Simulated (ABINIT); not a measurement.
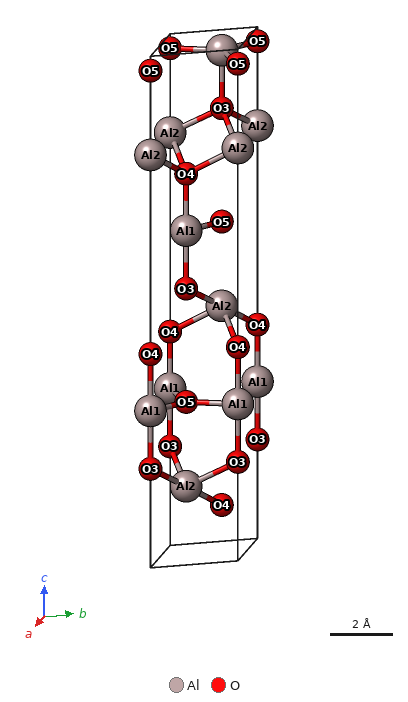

Figure 1. The input geometry (ball-and-stick view of the cell 3 times as large as that of the calculation, set on its symmetry axes, seen slightly off an axis; atoms are numbered from 1 in the order of the input). Near neighbours in the crystal (not all of them lie inside the picture): Al has 5 O at 1.73 to 1.96 Å; Al has 6 O at 1.96 to 1.98 Å; O has 4 Al at 1.92 to 1.98 Å; O has 3 Al at 1.73 Å.

# Al₂O₃: band-structure run (part 1 of 3)

System: Al₂O₃ (R3m, 5 atoms in the cell).
Method: Kohn-Sham DFT of a periodic cell, PBEsol, JTH PAW PBE v2.0, no spin polarisation (ABINIT 10.8.3).

The structure derives from a Materials Project entry.

**What the program printed**
```
.Version 10.8.3 of ABINIT
 DATASET    1 : space group R3 m (#160); Bravais hR (rhombohedral)
================================================================================
 Values of the parameters that define the memory need for DATASET  1.
     intxc =       0    ionmov =       0      iscf =      17    lmnmax =       8
     lnmax =       4     mgfft =      50  mpssoang =       2    mqgrid =    3001
     natom =       5  nloc_mem =       2    nspden =       1   nspinor =       1
    nsppol =       1      nsym =       6    n1xccc =       1    ntypat =       2
    occopt =       3   xclevel =       2
       mpw =        1618          nfft =      125000          nkpt =         116
 PAW method is used; the additional fine FFT grid is defined by:
   mgfftf=        72    nfftf =    373248
================================================================================
================================================================================

 DATASET    2 : space group R3 m (#160); Bravais hR (rhombohedral)
================================================================================
 Values of the parameters that define the memory need for DATASET  2.
     intxc =       0    ionmov =       0      iscf =      -2    lmnmax =       8
     lnmax =       4     mgfft =      50  mpssoang =       2    mqgrid =    3001
     natom =       5  nloc_mem =       2    nspden =       1   nspinor =       1
    nsppol =       1      nsym =       6    n1xccc =       1    ntypat =       2
    occopt =       3   xclevel =       2
       mpw =        1614          nfft =      125000          nkpt =          14
 PAW method is used; the additional fine FFT grid is defined by:
   mgfftf=        72    nfftf =    373248
================================================================================
================================================================================

--------------------------------------------------------------------------------
------------- Echo of variables that govern the present computation ------------
--------------------------------------------------------------------------------
 -outvars: echo values of preprocessed input variables --------
            acell      1.1378970099E+01  1.1378970099E+01  1.1378970099E+01 Bohr
              amu      2.69815390E+01  1.59994000E+01
             ecut      2.30000000E+01 Hartree
           enunit           1
           getden1          0
           getden2          1
             iscf1         17
             iscf2         -2
                       outvar_i_n : Printing only first  50 k-points.
              ixc     -116133
           jdtset        1    2
                       outvar_i_n : Printing only first  50 k-points.
           kptopt1          1
           kptopt2         -2
         kptrlatt       10    0    0      0   10    0      0    0   10
          kptrlen1     5.67236539E+01
          kptrlen2     3.00000000E+01
            natom           5
            nband1         16
            nband2         22
           nbdbuf1          0
           nbdbuf2          4
           ndtset           2
           ndivsm1          0
           ndivsm2          5
            ngfft          50      50      50
          ngfftdg          72      72      72
             nkpt1        116
             nkpt2         14
            nstep         100
             nsym           6
           ntypat           2
                       prtocc : prtvol=0, do not print more k-points.
           occopt           3
        pawecutdg      4.50000000E+01 Hartree
         pawxcdev           0
        prtebands           0
           prteig1          0
           prteig2          1
            prtwf           0
            rprim      2.4924775020E-01  1.4390325570E-01  9.5768857780E-01
                      -2.4924775020E-01  1.4390325570E-01  9.5768857780E-01
                       0.0000000000E+00 -2.8780651130E-01  9.5768857780E-01
           shiftk1     0.00000000E+00  0.00000000E+00  0.00000000E+00
           shiftk2     5.00000000E-01  5.00000000E-01  5.00000000E-01
          spgroup         160
           tolvrs1     1.00000000E-09
           tolvrs2     0.00000000E+00
           tolwfr1     0.00000000E+00
           tolwfr2     1.00000000E-11
           tsmear      1.83746611E-03 Hartree
            typat      1  1  2  2  2
           useylm           1
                       outvars : Printing only first  50 k-points.
           xangst     -6.5577728062E-19  1.8470295880E-10  5.3066386076E+00
                       9.6810185981E-17  4.8597120833E-10  1.3962274214E+01
                       1.0818841823E-17  1.1651272282E-10  3.3474875616E+00
                      -8.4256001402E-17  2.5162363805E-10  7.2293116137E+00
                      -1.7213304081E-16  5.8518507480E-10  1.6812751551E+01
            xcart     -1.2392394600E-18  3.4903800677E-10  1.0028093618E+01
                       1.8294473770E-16  9.1835248882E-10  2.6384874360E+01
                       2.0444648044E-17  2.2017713631E-10  6.3258347013E+00
                      -1.5922076711E-16  4.7549976271E-10  1.3661419029E+01
                      -3.2528430434E-16  1.1058395243E-09  3.1771495855E+01
             xred      3.0673961000E-01  3.0673961000E-01  3.0673961000E-01
                       8.0706128000E-01  8.0706128000E-01  8.0706128000E-01
                       1.9349481000E-01  1.9349481000E-01  1.9349481000E-01
                       4.1787587000E-01  4.1787587000E-01  4.1787587000E-01
                       9.7182741000E-01  9.7182741000E-01  9.7182741000E-01
            znucl       13.00000    8.00000

================================================================================

 chkinp: Checking input parameters for consistency, jdtset=   1.

 chkinp: Checking input parameters for consistency, jdtset=   2.

================================================================================
== DATASET  1 ==================================================================

--- !DatasetInfo
iteration_state: {dtset: 1, }
dimensions: {natom: 5, nkpt: 116, mband: 16, nsppol: 1, nspinor: 1, nspden: 1, mpw: 1618, }
cutoff_energies: {ecut:  23.0, pawecutdg:  45.0, }
electrons: {nelect:   2.40000000E+01, charge:   0.00000000E+00, occopt:   3.00000000E+00, tsmear:   1.83746611E-03, }
meta: {optdriver: 0, ionmov: 0, optcell: 0, iscf: 17, paral_kgb: 0, }
...

 Real(R)+Recip(G) space primitive vectors, cartesian coordinates (Bohr,Bohr^-1):
 R(1)=  2.8361827  1.6374708 10.8975097  G(1)=  0.1762933  0.1017830  0.0305880
 R(2)= -2.8361827  1.6374708 10.8975097  G(2)= -0.1762933  0.1017830  0.0305880
 R(3)=  0.0000000 -3.2749417 10.8975097  G(3)=  0.0000000 -0.2035660  0.0305880
 Unit cell volume ucvol=  3.0365909E+02 bohr^3
 Angles (23,13,12)=  2.88660048E+01  2.88660048E+01  2.88660048E+01 degrees

 Coarse grid specifications (used for wave-functions):

 getcut: wavevector=  0.0000  0.0000  0.0000  ngfft=  50  50  50
         ecut(hartree)=     23.000   => boxcut(ratio)=   2.03545

 Fine grid specifications (used for densities):

 getcut: wavevector=  0.0000  0.0000  0.0000  ngfft=  72  72  72
         ecut(hartree)=     45.000   => boxcut(ratio)=   2.09642

--- Pseudopotential description ------------------------------------------------
- pspini: atom type   1  psp file is ./Al.GGA_PBE-JTH.xml
 Pseudopotential format is: paw10
 basis_size (lnmax)=  4 (lmn_size=  8), orbitals=   0   0   1   1
 Spheres core radius: rc_sph= 1.90363307
 Shapefunction is SIN type: shapef(r)=[sin(pi*r/rshp)/(pi*r/rshp)]**2
 Radius for shape functions =  1.60786206
 Compensation charge density is not taken into account in XC energy/potential

- pspini: atom type   2  psp file is ./O.GGA_PBE-JTH.xml
 Pseudopotential format is: paw10
 basis_size (lnmax)=  4 (lmn_size=  8), orbitals=   0   0   1   1
 Spheres core radius: rc_sph= 1.41465230
 Shapefunction is SIN type: shapef(r)=[sin(pi*r/rshp)/(pi*r/rshp)]**2
 Radius for shape functions =  1.20231231
 Compensation charge density is not taken into account in XC energy/potential

   1.55314922E+02                                ecore*ucvol(ha*bohr**3)
--------------------------------------------------------------------------------

================================================================================

--- !BeginCycle
iteration_state: {dtset: 1, }
solver: {iscf: 17, nstep: 100, nline: 4, wfoptalg: 10, }
tolerances: {tolvrs: 1.00E-09, }
...

     iter   Etot(hartree)      deltaE(h)  residm     nres2
 ETOT  1  -52.909785106962    -5.291E+01 1.566E-01 2.234E+02
 ETOT  2  -52.824640207815     8.514E-02 1.037E-02 7.365E+01
 ETOT  3  -52.806618411366     1.802E-02 4.087E-03 5.611E+00
 ETOT  4  -52.806080637459     5.378E-04 2.100E-03 1.178E-01
 ETOT  5  -52.806066128233     1.451E-05 1.003E-03 1.957E-02
 ETOT  6  -52.806072510780    -6.383E-06 7.151E-04 6.789E-03
 ETOT  7  -52.806069836974     2.674E-06 4.127E-04 3.520E-04
 ETOT  8  -52.806069677155     1.598E-07 5.076E-04 9.651E-05
 ETOT  9  -52.806069506501     1.707E-07 2.099E-04 7.974E-06
 ETOT 10  -52.806069503799     2.702E-09 2.144E-04 1.289E-06
 ETOT 11  -52.806069501606     2.193E-09 1.487E-04 6.167E-07
 ETOT 12  -52.806069501315     2.908E-10 1.422E-04 1.940E-07
 ETOT 13  -52.806069501224     9.144E-11 1.304E-04 1.813E-08
 ETOT 14  -52.806069501220     3.830E-12 1.092E-04 3.429E-09
 ETOT 15  -52.806069501219     2.558E-13 9.309E-05 7.645E-10

 At SCF step   15       nres2   =  7.65E-10 < tolvrs=  1.00E-09 =>converged.

 Cartesian components of stress tensor (hartree/bohr^3)
  sigma(1 1)= -1.56608510E-04  sigma(3 2)= -5.31752480E-14
  sigma(2 2)= -1.56608510E-04  sigma(3 1)=  0.00000000E+00
  sigma(3 3)= -6.62810207E-05  sigma(2 1)=  0.00000000E+00

--- !ResultsGS
iteration_state: {dtset: 1, }
comment   : Summary of ground state results
lattice_vectors:
- [  2.8361827,   1.6374708,  10.8975097, ]
- [ -2.8361827,   1.6374708,  10.8975097, ]
- [  0.0000000,  -3.2749417,  10.8975097, ]
lattice_lengths: [  11.37897,   11.37897,   11.37897, ]
lattice_angles: [ 28.866,  28.866,  28.866, ] # degrees, (23, 13, 12)
lattice_volume:   3.0365909E+02
convergence: {deltae:  2.558E-13, res2:  7.645E-10, residm:  9.309E-05, diffor: null, }
etotal    :  -5.28060695E+01
entropy   :   0.00000000E+00
fermie    :   3.68487373E-01
cartesian_stress_tensor: # hartree/bohr^3
- [ -1.56608510E-04,   0.00000000E+00,   0.00000000E+00, ]
- [  0.00000000E+00,  -1.56608510E-04,  -5.31752480E-14, ]
- [  0.00000000E+00,  -5.31752480E-14,  -6.62810207E-05, ]
pressure_GPa:   3.7217E+00
xred      :
- [  3.0674E-01,   3.0674E-01,   3.0674E-01, Al]
- [  8.0706E-01,   8.0706E-01,   8.0706E-01, Al]
- [  1.9349E-01,   1.9349E-01,   1.9349E-01,  O]
- [  4.1788E-01,   4.1788E-01,   4.1788E-01,  O]
- [  9.7183E-01,   9.7183E-01,   9.7183E-01,  O]
cartesian_forces: # hartree/bohr
- [  1.70264481E-19,   6.03617953E-20,  -9.49234218E-05, ]
- [  2.09461904E-19,   1.00065435E-19,  -4.83212838E-04, ]
- [ -5.11156759E-19,  -2.74889710E-19,   1.44075669E-03, ]
- [  7.07297311E-21,   3.87525931E-20,  -5.37453781E-04, ]
- [  1.24357400E-19,   7.57098869E-20,  -3.25166652E-04, ]
force_length_stats: {min:   9.49234218E-05, max:   1.44075669E-03, mean:   5.76302677E-04, }
...

 Integrated electronic density in atomic spheres:
 ------------------------------------------------
 Atom  Sphere_radius  Integrated_density
    1        1.90363          1.01091959
    2        1.90363          0.76308817
    3        1.41465          4.62151756
    4        1.41465          4.61681340
    5        1.41465          4.73941854

================================================================================

 ----iterations are completed or convergence reached----

 Mean square residual over all n,k,spin=   80.243E-09; max=  93.093E-06
 reduced coordinates (array xred) for    5 atoms
       0.306739610000      0.306739610000      0.306739610000
       0.807061280000      0.807061280000      0.807061280000
       0.193494810000      0.193494810000      0.193494810000
       0.417875870000      0.417875870000      0.417875870000
       0.971827410000      0.971827410000      0.971827410000
 rms dE/dt=  8.0271E-03; max dE/dt=  5.8912E-03; dE/dt below (all hartree)
    1       0.001068713862      0.001068713862      0.001068713862
    2       0.005300101542      0.005300101542      0.005300101542
    3      -0.015666375065     -0.015666375065     -0.015666375065
    4       0.005891192737      0.005891192737      0.005891192737
    5       0.003577791689      0.003577791689      0.003577791689

 cartesian coordinates (angstrom) at end:
    1     -0.00000000000000     0.00000000018470     5.30663860764795
    2      0.00000000000000     0.00000000048597    13.96227421422937
    3      0.00000000000000     0.00000000011651     3.34748756160153
    4     -0.00000000000000     0.00000000025162     7.22931161367284
    5     -0.00000000000000     0.00000000058519    16.81275155131258

 cartesian forces (hartree/bohr) at end:
    1      0.00000000000000     0.00000000000000    -0.00009492342183
    2      0.00000000000000     0.00000000000000    -0.00048321283838
    3     -0.00000000000000    -0.00000000000000     0.00144075669246
    4      0.00000000000000     0.00000000000000    -0.00053745378072
    5      0.00000000000000     0.00000000000000    -0.00032516665152
 frms,max,avg= 4.2527441E-04 1.4407567E-03   0.000E+00  0.000E+00 -3.146E-06 h/b

 cartesian forces (eV/Angstrom) at end:
    1      0.00000000000000     0.00000000000000    -0.00488115860587
    2      0.00000000000000     0.00000000000000    -0.02484780319736
    3     -0.00000000000000    -0.00000000000000     0.07408668790670
    4      0.00000000000000     0.00000000000000    -0.02763698459654
    5      0.00000000000000     0.00000000000000    -0.01672074150693
 frms,max,avg= 2.1868489E-02 7.4086688E-02   0.000E+00  0.000E+00 -1.618E-04 e/A
 length scales= 11.378970098901 11.378970098901 11.378970098901 bohr
              =  6.021491655800  6.021491655800  6.021491655800 angstroms
 Fermi (or HOMO) energy (eV) =  10.02705   Average Vxc (eV)= -11.28482
 Eigenvalues (   eV  ) for nkpt= 116  k points:
 kpt#   1, nband= 16, wtk=  0.00100, kpt=  0.0000  0.0000  0.0000 (reduced coord)
 -12.65246  -10.86733   -9.71419    2.08746    2.63738    3.28524    3.28524    5.23869
   5.23869    6.13388    6.13388    7.16061   11.32435   14.70746   14.89023   19.51771
 prteigrs : prtvol=0 or 1, do not print more k-points.

--- !EnergyTerms
iteration_state     : {dtset: 1, }
comment             : Components of total free energy in Hartree
kinetic             :  2.51936807650547E+01
hartree             :  1.39633416667679E+01
xc                  : -1.11257276063176E+01
Ewald energy        : -4.29581655040798E+01
psp_core            :  5.11477920122450E-01
local_psp           : -4.29188882933090E+01
PAW spherical_terms :  4.52820978134520E+00
internal            : -5.28060712704161E+01
'-kT*entropy'       :  1.25136918296208E-15
total_energy        : -5.28060712704161E+01
total_energy_eV     : -1.43692640147209E+03
...

--- !EnergyTermsDC
iteration_state     : {dtset: 1, }
comment             : '"Double-counting" decomposition of free energy'
band_energy         :  1.17654693775308E-01
Ewald energy        : -4.29581655040798E+01
psp_core            :  5.11477920122450E-01
xc_dc               : -1.11245227965544E+01
PAW spherical_terms :  6.47486185517009E-01
internal            : -5.28060695012194E+01
'-kT*entropy'       :  1.25136918296208E-15
total_energy_dc     : -5.28060695012194E+01
total_energy_dc_eV  : -1.43692635332980E+03
...

--- !EnergyTermsWithPAWCore
iteration_state     : {dtset: 1, }
comment             : 'Components of total free energy, including PAW core contributions'
Total energy        : -7.10055696497858E+02
Total energy DC     : -7.10055694728661E+02
Total energy (eV)   : -1.93215998135623E+04
Total energy DC (eV): -1.93215997654200E+04
...

 Cartesian components of stress tensor (hartree/bohr^3)
  sigma(1 1)= -1.56608510E-04  sigma(3 2)= -5.31752480E-14
  sigma(2 2)= -1.56608510E-04  sigma(3 1)=  0.00000000E+00
  sigma(3 3)= -6.62810207E-05  sigma(2 1)=  0.00000000E+00

-Cartesian components of stress tensor (GPa)         [Pressure=  3.7217E+00 GPa]
- sigma(1 1)= -4.60758143E+00  sigma(3 2)= -1.56446981E-09
- sigma(2 2)= -4.60758143E+00  sigma(3 1)=  0.00000000E+00
- sigma(3 3)= -1.95005496E+00  sigma(2 1)=  0.00000000E+00

================================================================================
== DATASET  2 ==================================================================
```

Time and hardware: a run of the PBEsol band structure behind this (5 atoms in its input) took 3.1 min of wall time on one thread of AMD EPYC 9R45 (Zen 5). Command: `abinit run.abi > log 2>&1`. The host was shared, so the time is rough.
